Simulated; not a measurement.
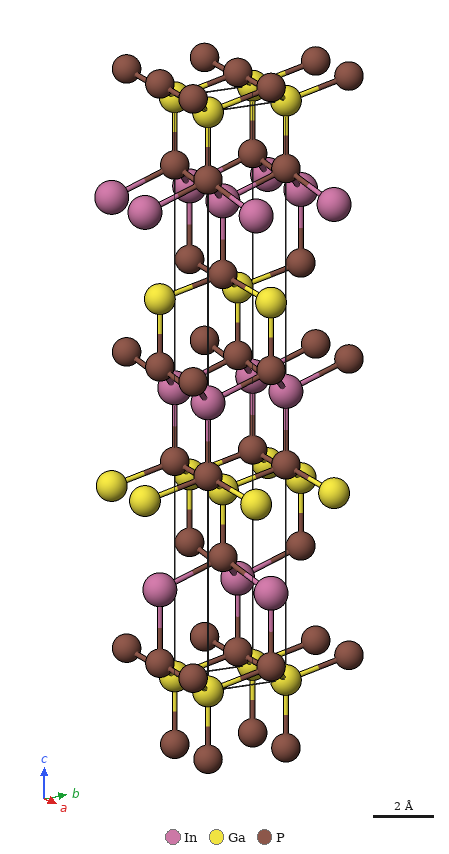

This ball-and-stick model is shown slightly off an axis. The frame is the conventional unit cell; atoms at its boundary are shown with their periodic copies. Neighbours across the faces are drawn wherever a bond reaches them.

InGaP2, space group R3m (No. 160), a = 3.855 Å, b = 3.855 Å, c = 19.755 Å, α = 90.00°, β = 90.00°, γ = 120.00°. The structure comes from a structure listed in the Materials Project. The cell was then strained or its atoms displaced on purpose. A calculation with the program used it as input.

This one geometry was computed with an electronic-structure code (DFT, plane waves, PAW) at three levels of theory: HSE06, r2SCAN and PBE. It was relaxed with r2SCAN and then strained.

Which level gives the highest pressure at this volume, and what does that say about its equilibrium volume?

Highest: PBE (9.1 GPa), which points to the largest equilibrium volume. Lowest, with the smallest volume: HSE06 (7.3 GPa) and r2SCAN (7.1 GPa). Levels within 0.5 GPa of each other can't be told apart.

How does the band gap change with the level of theory?

PBE: a gap of 1.00 eV, direct; r2SCAN: a gap of 1.35 eV, indirect; HSE06: a gap of 1.73 eV, indirect.

Collect the results in a table.

| level | cutoff (eV) | k-mesh of the run's cell | gap (eV) | pressure (GPa) |
| --- | --- | --- | --- | --- |
| HSE06 | 420 | 6×6×6 | 1.73 | 7.3 |
| r2SCAN | 500 | 8×8×8 | 1.35 | 7.1 |
| PBE | 420 | 8×8×8 | 1.00 | 9.1 |

Gaps are taken on the k-mesh or band path of each run.

Wall times with 4 atoms in the input: PBE single point, 5.3 s; r2SCAN single point, 12 s; HSE06 single point, 2.7 min. They ran on 4 threads of Arm Neoverse V1. Launch command: `dft run input.yaml --threads 4 --pin off --max-ram 4608MiB --backend cpu --events-out ev --progress --plain --runs-dir out`. This isn't a like-for-like benchmark. The hosts were shared, so the times are rough. The program was a development build.
